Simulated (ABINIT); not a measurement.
## Geometry relaxation of Ge (part 1 of 3)

- system: Ge (Imma, 2 atoms in the cell)
- method: Kohn-Sham DFT of a periodic cell, PBEsol, JTH PAW PBE v2.0 (ABINIT 10.8.3)

The structure derives from a Materials Project entry. The run did not end well.

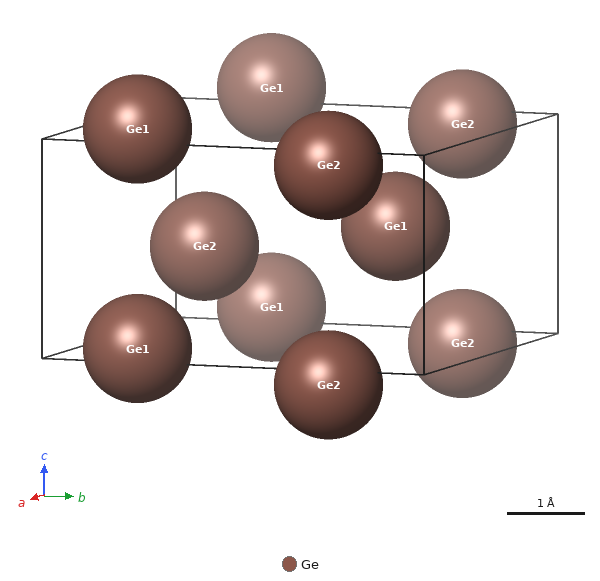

Figure 1. The structure as given in the input (spheres-only view of the cell 2 times as large as that of the calculation, set on its symmetry axes, seen slightly off an axis; atoms are numbered from 1 in the order of the input). An atom can appear more than once, as a periodic image.

## The input
```
# Pseudopotentials
pp_dirpath "./"
pseudos "Ge.GGA_PBE-JTH.xml"

# Structure
acell 3.9142557597 3.9142557597 3.9142557597 Angstrom
rprim
    -0.6376430548     0.6772329563     0.3671060575
     0.6376430548    -0.6772329563     0.3671060575
     0.6376430548     0.6772329563    -0.3671060575
ntypat 1
znucl 32
natom 2
typat 1 1
xred
     0.3140570000     0.0640570000     0.2500000000
     0.6859430000     0.9359430000     0.7500000000
chkprim 0
chksymtnons 0
tolsym 1.0e-6

# Plane-wave basis
ecut 598.650497 eV
pawecutdg 44.0
pawxcdev 0

# k points
kptopt 1
ngkpt 8 8 8
nshiftk 1
shiftk 0.0 0.0 0.0

# Exchange and correlation
ixc -116133

# Bands and occupations
nband 18
occopt 3
tsmear 0.05 eV

# SCF cycle
nstep 100
tolvrs 1.0e-9

# Output
iomode 3
prtwf 0
prtden 0
prteig 0
prtebands 0
enunit 2

# Relaxation
ionmov 22
ntime 60
tolmxf 0.0002
optcell 2
dilatmx 1.08
ecutsm 0.5
```

Launched with:
```bash
abinit run.abi > log 2>&1
```

## What the program printed
```
.Version 10.8.3 of ABINIT
 Symmetries : space group Im m a (# 74); Bravais oI (body-center ortho.)
================================================================================
 Values of the parameters that define the memory need of the present run
     intxc =       0    ionmov =      22      iscf =      17    lmnmax =      18
     lnmax =       6     mgfft =      36  mpssoang =       3    mqgrid =    3001
     natom =       2  nloc_mem =       2    nspden =       1   nspinor =       1
    nsppol =       1      nsym =       8    n1xccc =       1    ntypat =       1
    occopt =       3   xclevel =       2
       mpw =        1615          nfft =       46656          nkpt =          95
 PAW method is used; the additional fine FFT grid is defined by:
   mgfftf=        48    nfftf =    110592
================================================================================
================================================================================

--------------------------------------------------------------------------------
------------- Echo of variables that govern the present computation ------------
--------------------------------------------------------------------------------
 -outvars: echo values of preprocessed input variables --------
            acell      7.3968713726E+00  7.3968713726E+00  7.3968713726E+00 Bohr
              amu      7.26100000E+01
          chkprim           0
      chksymtnons           0
          dilatmx      1.08000000E+00
             ecut      2.20000000E+01 Hartree
           ecutsm      5.00000000E-01 Hartree
           enunit           2
           ionmov          22
                       outvar_i_n : Printing only first  50 k-points.
              ixc     -116133
                       outvar_i_n : Printing only first  50 k-points.
         kptrlatt        8    0    0      0    8    0      0    0    8
          kptrlen      4.34469806E+01
            natom           2
            nband          18
            ngfft          36      36      36
          ngfftdg          48      48      48
             nkpt          95
            nstep         100
             nsym           8
            ntime          60
           ntypat           1
                       prtocc : prtvol=0, do not print more k-points.
           occopt           3
          optcell           2
        pawecutdg      4.40000000E+01 Hartree
         pawxcdev           0
           prtden           0
        prtebands           0
           prteig           0
            prtwf           0
            rprim     -6.3764305480E-01  6.7723295630E-01  3.6710605750E-01
                       6.3764305480E-01 -6.7723295630E-01  3.6710605750E-01
                       6.3764305480E-01  6.7723295630E-01 -3.6710605750E-01
          spgroup          74
           tolmxf      2.00000000E-04
           tolsym      1.00000000E-06
           tolvrs      1.00000000E-09
           tsmear      1.83746611E-03 Hartree
            typat      1  1
           useylm           1
                       outvars : Printing only first  50 k-points.
           xangst      9.6451717972E-17  1.3254314999E+00  1.8409302796E-01
                       2.4958979999E+00  1.3254314999E+00  1.2528539720E+00
            xcart      1.8226733134E-16  2.5047025335E+00  3.4788540453E-01
                       4.7165636580E+00  2.5047025335E+00  2.3675508829E+00
             xred      3.1405700000E-01  6.4057000000E-02  2.5000000000E-01
                       6.8594300000E-01  9.3594300000E-01  7.5000000000E-01
            znucl       32.00000

================================================================================

 chkinp: Checking input parameters for consistency.

================================================================================
== DATASET  1 ==================================================================

--- !DatasetInfo
iteration_state: {dtset: 1, }
dimensions: {natom: 2, nkpt: 95, mband: 18, nsppol: 1, nspinor: 1, nspden: 1, mpw: 1615, }
cutoff_energies: {ecut:  22.0, pawecutdg:  44.0, }
electrons: {nelect:   2.80000000E+01, charge:   0.00000000E+00, occopt:   3.00000000E+00, tsmear:   1.83746611E-03, }
meta: {optdriver: 0, ionmov: 22, optcell: 2, iscf: 17, paral_kgb: 0, }
...

 Real(R)+Recip(G) space primitive vectors, cartesian coordinates (Bohr,Bohr^-1):
 R(1)= -4.7165637  5.0094051  2.7154363  G(1)=  0.0000000  0.0998123  0.1841325
 R(2)=  4.7165637 -5.0094051  2.7154363  G(2)=  0.1060094  0.0000000  0.1841325
 R(3)=  4.7165637  5.0094051 -2.7154363  G(3)=  0.1060094  0.0998123  0.0000000
 Unit cell volume ucvol=  2.5663238E+02 bohr^3
 Angles (23,13,12)=  1.00767417E+02  9.47444139E+01  1.36925499E+02 degrees

 Coarse grid specifications (used for wave-functions):

 getcut: wavevector=  0.0000  0.0000  0.0000  ngfft=  36  36  36
         ecut(hartree)=     25.661   => boxcut(ratio)=   2.13516

 Fine grid specifications (used for densities):

 getcut: wavevector=  0.0000  0.0000  0.0000  ngfft=  48  48  48
         ecut(hartree)=     51.322   => boxcut(ratio)=   2.01320

--- Pseudopotential description ------------------------------------------------
- pspini: atom type   1  psp file is ./Ge.GGA_PBE-JTH.xml
 Pseudopotential format is: paw10
 basis_size (lnmax)=  6 (lmn_size= 18), orbitals=   0   0   1   1   2   2
 Spheres core radius: rc_sph= 2.30476891
 Shapefunction is SIN type: shapef(r)=[sin(pi*r/rshp)/(pi*r/rshp)]**2
 Radius for shape functions =  1.99988291
 Compensation charge density is not taken into account in XC energy/potential

   1.13473484E+03                                ecore*ucvol(ha*bohr**3)
--------------------------------------------------------------------------------

================================================================================

=== [ionmov=22] Limited-memory Broyden-Fletcher-Goldfarb-Shanno method
================================================================================

--- Iteration: ( 1/60) Internal Cycle: (1/1)
--------------------------------------------------------------------------------

---SELF-CONSISTENT-FIELD CONVERGENCE--------------------------------------------

--- !BeginCycle
iteration_state: {dtset: 1, itime: 1, icycle: 1, }
solver: {iscf: 17, nstep: 100, nline: 4, wfoptalg: 10, }
tolerances: {tolvrs: 1.00E-09, }
...

     iter   Etot(hartree)      deltaE(h)  residm     nres2
 ETOT  1  -190.05684923959    -1.901E+02 6.423E+00 3.035E+00
 ETOT  2  -191.10288783194    -1.046E+00 4.292E-01 4.292E-01
 ETOT  3  -191.10231600061     5.718E-04 3.411E-01 1.145E-01
 ETOT  4  -191.10209260229     2.234E-04 8.832E-02 2.045E-02
 ETOT  5  -191.10201343375     7.917E-05 2.526E-02 8.152E-04
 ETOT  6  -191.10201512348    -1.690E-06 4.216E-03 9.183E-05
 ETOT  7  -191.10201530920    -1.857E-07 2.223E-03 4.196E-06
 ETOT  8  -191.10201532647    -1.728E-08 1.657E-02 1.508E-06
 ETOT  9  -191.10201531965     6.829E-09 2.380E-03 2.384E-07
 ETOT 10  -191.10201531966    -1.134E-11 1.160E-02 1.158E-08
 ETOT 11  -191.10201531966    -6.338E-12 2.241E-03 2.296E-09
 ETOT 12  -191.10201531966     1.137E-12 3.682E-03 7.448E-10

 At SCF step   12       nres2   =  7.45E-10 < tolvrs=  1.00E-09 =>converged.

 Cartesian components of stress tensor (hartree/bohr^3)
  sigma(1 1)=  9.88083302E-05  sigma(3 2)=  0.00000000E+00
  sigma(2 2)=  9.48950917E-05  sigma(3 1)=  0.00000000E+00
  sigma(3 3)=  4.72166328E-05  sigma(2 1)=  0.00000000E+00

--- !ResultsGS
iteration_state: {dtset: 1, itime: 1, icycle: 1, }
comment   : Summary of ground state results
lattice_vectors:
- [ -4.7165637,   5.0094051,   2.7154363, ]
- [  4.7165637,  -5.0094051,   2.7154363, ]
- [  4.7165637,   5.0094051,  -2.7154363, ]
lattice_lengths: [   7.39687,    7.39687,    7.39687, ]
lattice_angles: [100.767,  94.744, 136.925, ] # degrees, (23, 13, 12)
lattice_volume:   2.5663238E+02
convergence: {deltae:  1.137E-12, res2:  7.448E-10, residm:  3.682E-03, diffor: null, }
etotal    :  -1.91102015E+02
entropy   :   0.00000000E+00
fermie    :   3.18967338E-01
cartesian_stress_tensor: # hartree/bohr^3
- [  9.88083302E-05,   0.00000000E+00,   0.00000000E+00, ]
- [  0.00000000E+00,   9.48950917E-05,   0.00000000E+00, ]
- [  0.00000000E+00,   0.00000000E+00,   4.72166328E-05, ]
pressure_GPa:  -2.3627E+00
xred      :
- [  3.1406E-01,   6.4057E-02,   2.5000E-01, Ge]
- [  6.8594E-01,   9.3594E-01,   7.5000E-01, Ge]
cartesian_forces: # hartree/bohr
- [ -8.61907999E-21,   1.93746291E-21,   4.10731097E-04, ]
- [  8.61907999E-21,  -1.93746291E-21,  -4.10731097E-04, ]
force_length_stats: {min:   4.10731097E-04, max:   4.10731097E-04, mean:   4.10731097E-04, }
...

 Integrated electronic density in atomic spheres:
 ------------------------------------------------
 Atom  Sphere_radius  Integrated_density
    1        2.30477         12.21445859
    2        2.30477         12.21445859

---OUTPUT-----------------------------------------------------------------------

 Cartesian coordinates (xcart) [bohr]
  1.82267331340023E-16  2.50470253351502E+00  3.47885404527316E-01
  4.71656365798102E+00  2.50470253351502E+00  2.36755088289885E+00
 Reduced coordinates (xred)
  3.14057000000000E-01  6.40570000000000E-02  2.50000000000000E-01
  6.85943000000000E-01  9.35943000000000E-01  7.50000000000000E-01
 Cartesian forces (fcart) [Ha/bohr]; max,rms= 4.10731E-04 2.37136E-04 (free atoms)
 -8.61907999471385E-21  1.93746290605952E-21  4.10731097480077E-04
  8.61907999471385E-21 -1.93746290605952E-21 -4.10731097480077E-04
 Gradient of E wrt nuclear positions in reduced coordinates (gred)
 -1.11531412647177E-03 -1.11531412647177E-03  1.11531412647177E-03
  1.11531412647177E-03  1.11531412647177E-03 -1.11531412647177E-03
 Scale of Primitive Cell (acell) [bohr]
  7.39687137259010E+00  7.39687137259010E+00  7.39687137259010E+00
 Real space primitive translations (rprimd) [bohr]
 -4.71656365798102E+00  5.00940506703003E+00  2.71543628742617E+00
  4.71656365798102E+00 -5.00940506703003E+00  2.71543628742617E+00
  4.71656365798102E+00  5.00940506703003E+00 -2.71543628742617E+00
 Unitary Cell Volume (ucvol) [Bohr^3]=  2.56632384818154E+02
 Angles (23,13,12)= [degrees]
  1.00767416571608E+02  9.47444138751484E+01  1.36925498628499E+02
 Lengths [Bohr]
  7.39687137217110E+00  7.39687137217110E+00  7.39687137217110E+00
 Stress tensor in cartesian coordinates (strten) [Ha/bohr^3]
  9.88083301891943E-05  0.00000000000000E+00  0.00000000000000E+00
  0.00000000000000E+00  9.48950916864547E-05  0.00000000000000E+00
  0.00000000000000E+00  0.00000000000000E+00  4.72166327959052E-05
 Total energy (etotal) [Ha]= -1.91102015319662E+02

--- Iteration: ( 2/60) Internal Cycle: (1/1)
--------------------------------------------------------------------------------

---SELF-CONSISTENT-FIELD CONVERGENCE--------------------------------------------

--- !BeginCycle
iteration_state: {dtset: 1, itime: 2, icycle: 1, }
solver: {iscf: 17, nstep: 100, nline: 4, wfoptalg: 10, }
tolerances: {tolvrs: 1.00E-09, }
...

     iter   Etot(hartree)      deltaE(h)  residm     nres2
 ETOT  1  -191.10275212028    -1.911E+02 2.244E+03 2.567E-01
 ETOT  2  -191.10227191463     4.802E-04 1.333E+00 2.173E-02
 ETOT  3  -191.10218558670     8.633E-05 4.914E-01 4.842E-03
 ETOT  4  -191.10216261259     2.297E-05 3.905E-01 4.216E-04
 ETOT  5  -191.10216136603     1.247E-06 1.105E-01 4.537E-05
 ETOT  6  -191.10216137750    -1.148E-08 4.574E-04 6.600E-06
 ETOT  7  -191.10216133887     3.863E-08 3.953E-04 2.310E-07
 ETOT  8  -191.10216133987    -9.976E-10 1.458E-04 3.845E-08
 ETOT  9  -191.10216133941     4.545E-10 2.944E-04 3.593E-08
 ETOT 10  -191.10216133924     1.731E-10 1.062E-04 1.871E-09
 ETOT 11  -191.10216133924     3.098E-12 2.108E-04 5.083E-10

 At SCF step   11       nres2   =  5.08E-10 < tolvrs=  1.00E-09 =>converged.

 Cartesian components of stress tensor (hartree/bohr^3)
  sigma(1 1)=  8.21256224E-05  sigma(3 2)=  0.00000000E+00
  sigma(2 2)=  7.72147892E-05  sigma(3 1)=  0.00000000E+00
  sigma(3 3)=  3.19761892E-05  sigma(2 1)=  0.00000000E+00

--- !ResultsGS
iteration_state: {dtset: 1, itime: 2, icycle: 1, }
comment   : Summary of ground state results
lattice_vectors:
- [ -4.7025826,   4.9951440,   2.7115899, ]
- [  4.7025826,  -4.9951440,   2.7115899, ]
- [  4.7025826,   4.9951440,  -2.7115899, ]
lattice_lengths: [   7.37689,    7.37689,    7.37689, ]
lattice_angles: [100.792,  94.760, 136.867, ] # degrees, (23, 13, 12)
lattice_volume:   2.5478182E+02
convergence: {deltae:  3.098E-12, res2:  5.083E-10, residm:  2.108E-04, diffor: null, }
etotal    :  -1.91102161E+02
entropy   :   0.00000000E+00
fermie    :   3.22459481E-01
cartesian_stress_tensor: # hartree/bohr^3
- [  8.21256224E-05,   0.00000000E+00,   0.00000000E+00, ]
- [  0.00000000E+00,   7.72147892E-05,   0.00000000E+00, ]
- [  0.00000000E+00,   0.00000000E+00,   3.19761892E-05, ]
pressure_GPa:  -1.8762E+00
xred      :
- [  3.1412E-01,   6.4118E-02,   2.5000E-01, Ge]
- [  6.8588E-01,   9.3588E-01,   7.5000E-01, Ge]
cartesian_forces: # hartree/bohr
- [  3.07352965E-20,   3.13731078E-20,   4.26836851E-04, ]
- [ -3.07352965E-20,  -3.13731078E-20,  -4.26836851E-04, ]
force_length_stats: {min:   4.26836851E-04, max:   4.26836851E-04, mean:   4.26836851E-04, }
...

 Integrated electronic density in atomic spheres:
 ------------------------------------------------
 Atom  Sphere_radius  Integrated_density
    1        2.30477         12.22499713
    2        2.30477         12.22499713

---OUTPUT-----------------------------------------------------------------------

 Cartesian coordinates (xcart) [bohr]
  9.15217184093503E-17  2.49757201421806E+00  3.47725931963974E-01
  4.70258258460274E+00  2.49757201421806E+00  2.36386394272027E+00
 Reduced coordinates (xred)
  3.14118459655420E-01  6.41184596554200E-02  2.50000000000000E-01
  6.85881540344580E-01  9.35881540344580E-01  7.50000000000000E-01
 Cartesian forces (fcart) [Ha/bohr]; max,rms= 4.26837E-04 2.46434E-04 (free atoms)
  3.07352964872181E-20  3.13731077952392E-20  4.26836851156852E-04
 -3.07352964872181E-20 -3.13731077952392E-20 -4.26836851156852E-04
 Gradient of E wrt nuclear positions in reduced coordinates (gred)
 -1.15740648373903E-03 -1.15740648373903E-03  1.15740648373903E-03
  1.15740648373903E-03  1.15740648373903E-03 -1.15740648373903E-03
 Scale of Primitive Cell (acell) [bohr]
  7.37688731636319E+00  7.37688731636319E+00  7.37688731636319E+00
 Real space primitive translations (rprimd) [bohr]
 -4.70258258460274E+00  4.99514402843612E+00  2.71158987468424E+00
  4.70258258460274E+00 -4.99514402843612E+00  2.71158987468424E+00
  4.70258258460274E+00  4.99514402843612E+00 -2.71158987468424E+00
 Unitary Cell Volume (ucvol) [Bohr^3]=  2.54781823219275E+02
 Angles (23,13,12)= [degrees]
  1.00792386423811E+02  9.47597654095840E+01  1.36867212672503E+02
 Lengths [Bohr]
  7.37688731636319E+00  7.37688731636319E+00  7.37688731636319E+00
 Stress tensor in cartesian coordinates (strten) [Ha/bohr^3]
  8.21256223883134E-05  0.00000000000000E+00  0.00000000000000E+00
  0.00000000000000E+00  7.72147892191474E-05  0.00000000000000E+00
  0.00000000000000E+00  0.00000000000000E+00  3.19761892112295E-05
 Total energy (etotal) [Ha]= -1.91102161339238E+02

 Difference of energy with previous step (new-old):
           Absolute (Ha)=-1.46020E-04
           Relative     =-7.64092E-07

--- Iteration: ( 3/60) Internal Cycle: (1/1)
--------------------------------------------------------------------------------

---SELF-CONSISTENT-FIELD CONVERGENCE--------------------------------------------

--- !BeginCycle
iteration_state: {dtset: 1, itime: 3, icycle: 1, }
solver: {iscf: 17, nstep: 100, nline: 4, wfoptalg: 10, }
tolerances: {tolvrs: 1.00E-09, }
...

     iter   Etot(hartree)      deltaE(h)  residm     nres2
 ETOT  1  -191.11286165504    -1.911E+02 1.188E+05 4.758E+00
 ETOT  2  -191.10442079423     8.441E-03 6.115E+00 3.912E-01
 ETOT  3  -191.10286486365     1.556E-03 2.541E+00 8.874E-02
 ETOT  4  -191.10246191651     4.029E-04 2.115E+00 6.196E-03
 ETOT  5  -191.10244819031     1.373E-05 9.224E-01 9.356E-04
 ETOT  6  -191.10244776398     4.263E-07 1.662E-03 1.279E-04
 ETOT  7  -191.10244702046     7.435E-07 3.668E-03 7.519E-06
 ETOT  8  -191.10244702251    -2.056E-09 1.046E-03 1.465E-06
 ETOT  9  -191.10244700459     1.792E-08 7.197E-04 4.013E-07
 ETOT 10  -191.10244700353     1.062E-09 1.035E-03 3.981E-08
 ETOT 11  -191.10244700305     4.759E-10 2.632E-04 5.387E-09
 ETOT 12  -191.10244700285     2.000E-10 9.900E-04 6.294E-11

 At SCF step   12       nres2   =  6.29E-11 < tolvrs=  1.00E-09 =>converged.

 Cartesian components of stress tensor (hartree/bohr^3)
  sigma(1 1)= -1.76328066E-06  sigma(3 2)=  0.00000000E+00
  sigma(2 2)= -6.11904230E-06  sigma(3 1)=  0.00000000E+00
  sigma(3 3)= -2.09760525E-05  sigma(2 1)=  0.00000000E+00
```

The PBEsol cell relaxation behind this (2 atoms in its input) lasted 8.4 min of wall time on one thread of Arm Neoverse V2. The host was shared, so the time is rough.
